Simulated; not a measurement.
# Ni2Si: 5 runs along one coordinate

System: Ni2Si (6 atoms in the cell).
Method: DFT r2SCAN, scalar-relativistic, plane waves, PAW, no spin polarisation.

The 5 runs differ only in the geometry, by a strain of the cell at fixed fractional positions. Against run 3, the strain is εzz = η. The structure derives from an entry of the Crystallography Open Database.

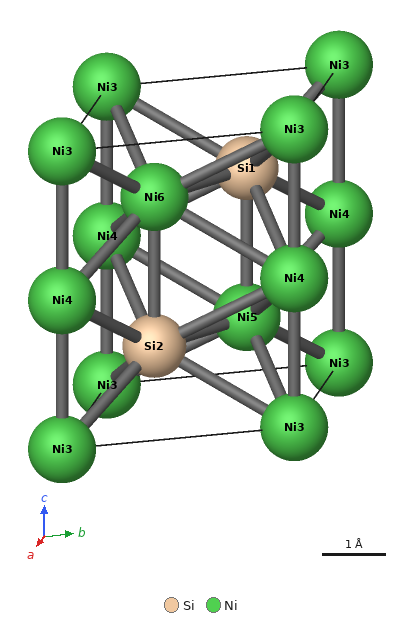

Figure 1. The structure of run 3 (ball-and-stick view of the cell of the calculation, seen slightly off an axis; atoms are numbered from 1 in the order of the input). An atom can appear more than once, as a periodic image.

**Input of run 3**
```yaml
crystal:
  lattice:
    - [3.9275886859, 0.0, 0.0]
    - [-1.963794343, 3.4013915776, 0.0]
    - [0.0, 0.0, 4.9268111706]
  atoms:
    - { symbol: Si, position: [0.3333333333, 0.6666666667, 0.75] }
    - { symbol: Si, position: [0.6666666667, 0.3333333333, 0.25] }
    - { symbol: Ni, position: [0.0, 0.0, 0.0] }
    - { symbol: Ni, position: [0.0, 0.0, 0.5] }
    - { symbol: Ni, position: [0.3333333333, 0.6666666667, 0.25] }
    - { symbol: Ni, position: [0.6666666667, 0.3333333333, 0.75] }
basis:
  ecutwfc: 500
kpoints:
  mp_grid: { grid: [12, 12, 10] }
hamiltonian:
  xc: r2scan
scf:
  occupations: { method: gaussian, width: 0.15 }
output:
  forces: true
  stress: true
  eigenvalues: true
```

Command:
```bash
dft run input.yaml --threads 2 --pin off --max-ram 5120MiB --backend cpu --events-out ev --progress --plain --runs-dir out
```

Lattice vectors (Å) and fractional positions of run 3:
```
   3.927589    0.000000    0.000000
  -1.963794    3.401392    0.000000
   0.000000    0.000000    4.926811
Si  0.333333  0.666667  0.750000
Si  0.666667  0.333333  0.250000
Ni  0.000000  0.000000  0.000000
Ni  0.000000  0.000000  0.500000
Ni  0.333333  0.666667  0.250000
Ni  0.666667  0.333333  0.750000
```

Run 2 differs from it as follows:
```diff
-    - [0.0, 0.0, 4.9268111706]
+    - [0.0, 0.0, 4.852909003]
```

**Results, with one run withheld**

| run | strain parameter η (%) | free energy per atom, from the lowest run given (meV) | pressure (GPa) |
| --- | --- | --- | --- |
| 1 | −3.0000 | 5.09 | −0.38 |
| 2 | −1.5000 | ? | ? |
| 3 | 0.0000 | 0.00 | −6.59 |
| 4 | 1.5000 | 5.92 | −9.13 |
| 5 | 3.0000 | 16.32 | −11.36 |

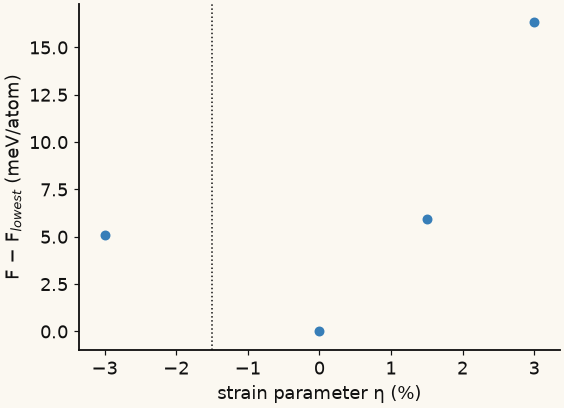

Figure 2. Free energy per atom of the runs given; the dotted line marks run 2.

What should run 2 give?

A quadratic polynomial in the coordinate, fitted to the 4 runs given, misses them by at most 0.25 meV per atom. With x = η − 0.3750, it reads F = 1.065 + 2.7717 x + 1.1718 x² (meV per atom). At run 2 it gives −0.01 meV per atom, and the run itself gives −0.60. The fit has its minimum at η = −0.8077 %. The fit misses that run by 0.59 meV per atom.

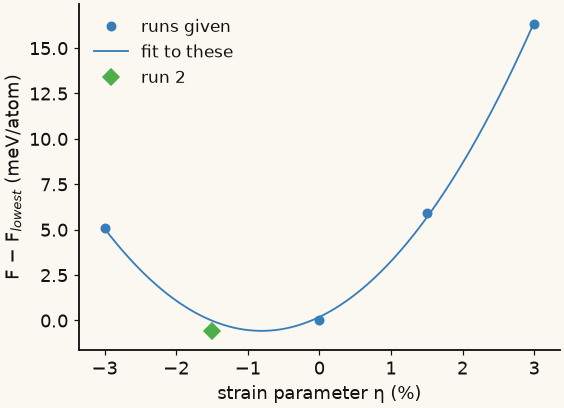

Figure 3. The fit and the withheld run.

**Output, shortened to warnings, some set-up lines, iterations and results (run 2)**
```
Basis set: ecut = 500 eV, 1631 PW (Γ), exchange–correlation on 120×120×144 points (64 copies of the dense FFT grid, shifted against one another)
Symmetry: 24 space group operations
k-points: 114 of 1440
Initial density: superposition of atomic densities (neutral atoms: chi_scale 0, normalization atom), corrected by the library's trained network
[...]
SCF iter   1: F=—  HF=-24661.938095 eV  |F-HF|=—  |Δ(HF+E_count)|=         —  Δρ=3.11e-2  dr2=5.07e-1  dr2_τ=2.04e-1  ethr=1.77e-3  ⟨swp⟩=5.7  Hψ=20205  notcnv=0
SCF iter   2: F=—  HF=-24662.173780 eV  |F-HF|=—  |Δ(HF+E_count)|=   2.36e-1  Δρ=2.21e-2  dr2=2.03e-1  dr2_τ=3.40e-3  ethr=6.34e-4  ⟨swp⟩=2.2  Hψ=9734  notcnv=0  defer=250
SCF iter   3: F=—  HF=-24662.158465 eV  |F-HF|=—  |Δ(HF+E_count)|=   1.53e-2  Δρ=2.03e-2  dr2=2.09e-1  dr2_τ=6.59e-4  ethr=2.54e-4  ⟨swp⟩=2.1  Hψ=8356  notcnv=0  defer=250
SCF iter   4: F=—  HF=-24662.144482 eV  |F-HF|=—  |Δ(HF+E_count)|=   1.40e-2  Δρ=8.02e-3  dr2=3.65e-2  dr2_τ=1.95e-4  ethr=2.54e-4  ⟨swp⟩=2.0  Hψ=6383  notcnv=0  defer=250
SCF iter   5: F=—  HF=-24662.139067 eV  |F-HF|=—  |Δ(HF+E_count)|=   5.42e-3  Δρ=1.65e-3  dr2=1.68e-3  dr2_τ=3.72e-5  ethr=4.57e-5  ⟨swp⟩=2.0  Hψ=7662  notcnv=0  defer=250
SCF iter   6: F=—  HF=-24662.139339 eV  |F-HF|=—  |Δ(HF+E_count)|=   2.72e-4  Δρ=8.26e-4  dr2=2.96e-4  dr2_τ=4.12e-6  ethr=2.10e-6  ⟨swp⟩=2.0  Hψ=9315  notcnv=0  defer=248
SCF iter   7: F=—  HF=-24662.139340 eV  |F-HF|=—  |Δ(HF+E_count)|=   1.15e-6  Δρ=5.45e-4  dr2=1.42e-4  dr2_τ=9.42e-7  ethr=3.70e-7  ⟨swp⟩=2.0  Hψ=8269  notcnv=0  defer=248
SCF iter   8: F=—  HF=-24662.139325 eV  |F-HF|=—  |Δ(HF+E_count)|=   1.43e-5  Δρ=9.92e-5  dr2=4.51e-6  dr2_τ=3.64e-8  ethr=1.78e-7  ⟨swp⟩=1.9  Hψ=7715  notcnv=0  defer=248
SCF iter   9: F=—  HF=-24662.139322 eV  |F-HF|=—  |Δ(HF+E_count)|=   2.89e-6  Δρ=3.06e-5  dr2=3.12e-7  dr2_τ=3.84e-9  ethr=5.64e-9  ⟨swp⟩=1.4  Hψ=5569  notcnv=0  defer=248
SCF iter  10: F=—  HF=-24662.139322 eV  |F-HF|=—  |Δ(HF+E_count)|=   3.47e-8  Δρ=2.25e-5  dr2=2.44e-7  dr2_τ=9.54e-10  ethr=1.25e-10  ⟨swp⟩=10.3  Hψ=27442  notcnv=0
SCF iter  11: F=—  HF=-24662.139322 eV  |F-HF|=—  |Δ(HF+E_count)|=  7.13e-10  Δρ=1.85e-5  dr2=1.63e-7  dr2_τ=4.47e-10  ethr=3.06e-10  ⟨swp⟩=2.0  Hψ=6374  notcnv=0
SCF iter  12: F=-24662.139322 eV  HF=-24662.139322 eV  |F-HF|=1.74e-8  |Δ(HF+E_count)|=   1.86e-8  Δρ=5.99e-6  dr2=1.84e-8  dr2_τ=1.47e-10  ethr=1.25e-10  ⟨swp⟩=3.1  Hψ=20161 …
SCF 1 converged in 12 iterations: F = -24662.139322 eV  dr2 = 1.84e-8
SCF converged after 12 iterations
Free energy (F): -24662.139322 eV
Harris-Foulkes:  -24662.139322 eV  (|F-HF|=1.74e-8)
Internal energy: -24662.101452 eV  (E = F + TS)
E sigma→0 (E₀):  -24662.120387 eV
Entropy (-TS):   -0.037871 eV (-6.312 meV/atom)
Fermi energy:    17.258273 eV
--- Per-component energies (eV) ---
  E_band       = -1226.233138
  E_kinetic    = 1227.958430
  E_local      = -15927.029876  (includes V_loc(G=0)·N_el)
  E_nonlocal   = 2617.947654
  E_hartree    = 6830.398244
  E_xc         = -423.583719
  E_vxc        = -577.064606  (∫ρ·V_xc dr)
  E_paw        = -7626.911859  (= ΣΔE_a)
  E_vpaw       = -2268.749556  (= ΣTr[D̂ρ^β])
  E_aug_tail   = 0.000931  (compensation charges beyond the density's cutoff)
  E_vtau       = 39.894550  (kinetic-family band-sum trace: ∫τ·v_τ [+ j·A + Jᵃ·Aᵃ] dr)
  E_ewald      = -11359.528116
  E_core_change = -1.353140  (= ΣΔE_core)
  E_smearing   = -0.037871  (= −TS)
  E_closure    = -0.000000  (closes the sum)
  Σ components = -24662.139322   (vs F -24662.139322, Δ=0.00e0)
--- Forces (eV/Å), atoms counted from 1 ---
  atom   1  Si    -0.00000000    -0.00000000     0.00000000
  atom   2  Si     0.00000000     0.00000000     0.00000000
  atom   3  Ni     0.00000000     0.00000000     0.00000000
  atom   4  Ni     0.00000000     0.00000000    -0.00000000
  atom   5  Ni    -0.00000000    -0.00000000     0.00000000
  atom   6  Ni     0.00000000     0.00000000     0.00000000
  max |Σ_I F_I| component: 1.39e-17 eV/Å
--- Stress (GPa, compression-positive) ---
       -6.685714       0.000000       0.000000
        0.000000      -6.685714       0.000000
        0.000000       0.000000       2.309290
  P = ⅓ Tr σ = -3.6874 GPa (-36.874 kbar)
```

Notes: The run has no spin polarisation, so a magnetic state may lie lower.

Timing: 5 timed runs behind this (r2SCAN single point; inputs of 6 atoms) took 13 to 19 s of wall time each (median 18 s), on 2 threads of virtual AMD Turin (Zen 5). The hosts were shared with other jobs. The program was a development build.
